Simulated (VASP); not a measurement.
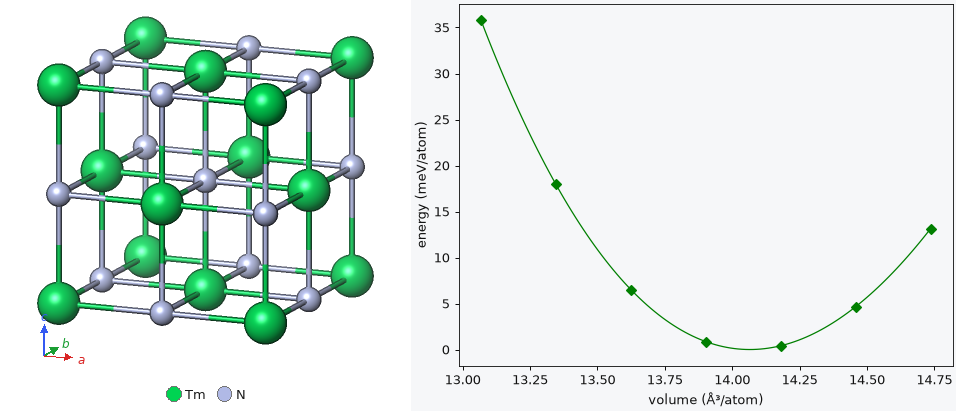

The plot gives the computed energy against volume for TmN, space group Fm-3m (No. 225). The conventional cell is drawn beside the plot.

Cell as given: a = 3.400 Å, b = 3.400 Å, c = 3.400 Å, α = 60.00°, β = 60.00°, γ = 60.00°; 2 atoms.

How it was computed, with VASP 6.6.1: plane-wave DFT, collinear spins; energies at scaled volumes of the given cell, shape and fractions fixed, counted from the fit's minimum, third-order Birch-Murnaghan fit. Level: PBE, collinear spin.

k mesh 10×10×10; occupations Fermi–Dirac; smearing width 0.05 eV; potentials VASP PAW PBE potentials, recommended; wave cutoff 520 eV.

This calculation gives: equilibrium volume 14.06 Å³/atom and bulk modulus 143 GPa.

Now Tm is replaced by Eu on all its sites, which gives EuN in the same structure. The second calculation uses k mesh 9×9×9. What happens?

The equilibrium volume rises from 14.06 to 16.07 Å³/atom (+14 %) and the bulk modulus falls from 143 to 117 GPa (−18 %).

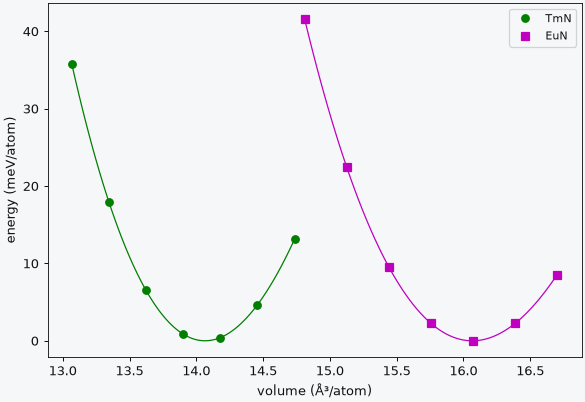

The two results together.

For TmN, limits of the calculation: may lie on a higher state.

V0 and the bulk modulus come from third-order Birch–Murnaghan fits.

Wall-clock times with 2 atoms in the input: PBE equation of state (14 runs), 84 s to 19 min each; PBE single point (2 runs), 2 to 2.9 min each. They ran on one MPI rank of Intel Xeon 6975P-C (Granite Rapids) or Intel Xeon Platinum 8488C (Sapphire Rapids). Launch command: `mpirun -np 1 vasp_std > vasp.out`. Each time covers all that its run computed. The hosts were shared with other jobs, which can slow a run.
